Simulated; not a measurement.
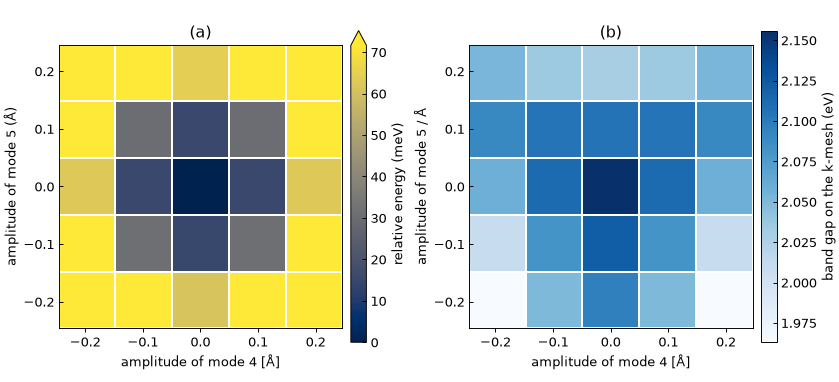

ZnS (P6_3mc, No. 186; 4 atoms in the cell). The energy is mapped over two normal modes frozen in (zone-centre modes of the 4-atom cell of this scan). Coordinates scanned: (1) amplitude of mode 4 (69 cm⁻¹), largest displacement; (2) amplitude of mode 5 (69 cm⁻¹), largest displacement. Nothing is relaxed (the cell and all other modes fixed). The grid has 5 × 5 points; 15 points were computed and 10 follow by symmetry. Points are written as (first, second). Energies are in meV per cell, from the lowest grid point. Level of theory: DFT PBEsol, scalar-relativistic, plane waves, PAW. Settings: cutoff 520 eV, k-mesh 9×9×6 in the order of the run's cell vectors, gaussian smearing 0.05 eV, no spin polarisation.

Panel (a) is the energy; panel (b) is the computed band gap on the k-mesh, in eV.

The picture shows one coloured cell a grid point, one colour for all values above the top of the scale.

> How does the band gap on the k-mesh vary over the map, and what is it at the lowest grid point?

It runs from 1.96 eV at (−0.197 Å, −0.197 Å) to 2.16 eV at (0.000 Å, 0.000 Å). At the lowest grid point, (0.000 Å, 0.000 Å), it is 2.16 eV.

```
second ↓, first →  −0.197  −0.099  0.000  0.099  0.197
            0.197    2.05    2.04   2.03   2.04   2.05
            0.099    2.09    2.10   2.11   2.10   2.09
            0.000    2.06    2.11   2.16   2.11   2.06
           −0.099    2.01    2.08   2.12   2.08   2.01
           −0.197    1.96    2.05   2.10   2.05   1.96
```

Time and hardware: the run behind this (4 atoms in its input) took 14 min on one thread of Arm Neoverse N1. The command was `dft run input.yaml --threads 1 --pin off --max-ram 2048MiB --backend cpu --events-out ev --progress --plain --runs-dir out`. The host was shared, so the time is rough. The program was a development build.
